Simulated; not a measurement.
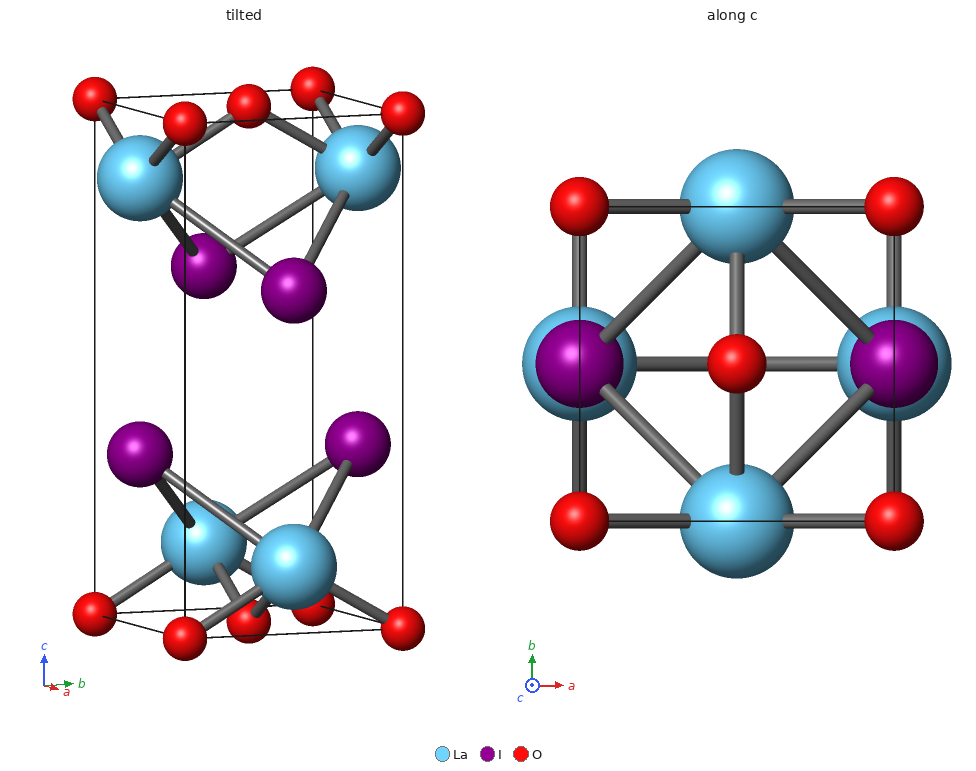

Structure drawing (ball-and-stick), viewed slightly off an axis and along the c axis. The frame is the conventional unit cell; atoms at its boundary are shown with their periodic copies.

LaIO, PbFCl type, space group P4/nmm (No. 129), a = 4.152 Å, b = 4.152 Å, c = 9.128 Å, α = 90.00°, β = 90.00°, γ = 90.00°. The initial geometry was a structure as deposited in the Crystallography Open Database. Earlier steps of the study may have refined or changed the cell and positions. The program was used for an electronic-structure calculation on it.

This one geometry was computed with an electronic-structure code (DFT, plane waves, PAW) at six levels of theory: dielectric-dependent PBE0 (fraction 1/eps_inf of PBE), LDA, PBE, r2SCAN, r2SCANh and PBE with spin-orbit coupling.

**Which level gives the highest pressure at this volume, and what does that say about its equilibrium volume?**

Highest: PBE (1.5 GPa), r2SCAN (1.0 GPa) and PBE with spin-orbit coupling (1.5 GPa), which points to the largest equilibrium volume. Lowest, with the smallest volume: LDA (-3.5 GPa). Levels within 0.5 GPa of each other can't be told apart.

**How does the band gap change with the level of theory?**

PBE with spin-orbit coupling: a gap of 2.91 eV, direct; LDA: a gap of 3.11 eV, direct; PBE: a gap of 3.23 eV, direct; r2SCAN: a gap of 3.75 eV, direct; r2SCANh: a gap of 4.55 eV, direct; dielectric-dependent PBE0 (fraction 1/eps_inf of PBE): a gap of 4.95 eV, direct.

**Collect the results in a table.**

| level | cutoff (eV) | k-mesh of the run's cell | gap (eV) | pressure (GPa) |
| --- | --- | --- | --- | --- |
| dielectric-dependent PBE0 (fraction 1/eps_inf of PBE) | 420 | 4×4×2 | 4.95 | 0.6 |
| LDA | 420 | 6×6×4 | 3.11 | -3.5 |
| PBE | 420 | 6×6×4 | 3.23 | 1.5 |
| r2SCAN | 500 | 6×6×4 | 3.75 | 1.0 |
| r2SCANh | 500 | 4×4×2 | 4.55 | 0.8 |
| PBE with spin-orbit coupling | 420 | 6×6×4 | 2.91 | 1.5 |

Gaps are taken on the k-mesh, the band path or extra points of each run.

Time and hardware: 6 timed runs behind this (inputs of 6 atoms) took 8 s to 1.9 min of wall time each (median 39 s), on 2 threads of AMD EPYC 7R13 (Zen 3), plus one NVIDIA H100 GPU for 3 of the runs. Of these: LDA single point, 8 s on 2 threads; PBE band structure, 13 s on 2 threads; r2SCAN single point, 16 s on 2 threads; r2SCANh single point, 1.7 min on one NVIDIA H100 GPU, with 2 threads. Each time covers all that its run computed. The hosts were shared with other jobs. The program was a development build.
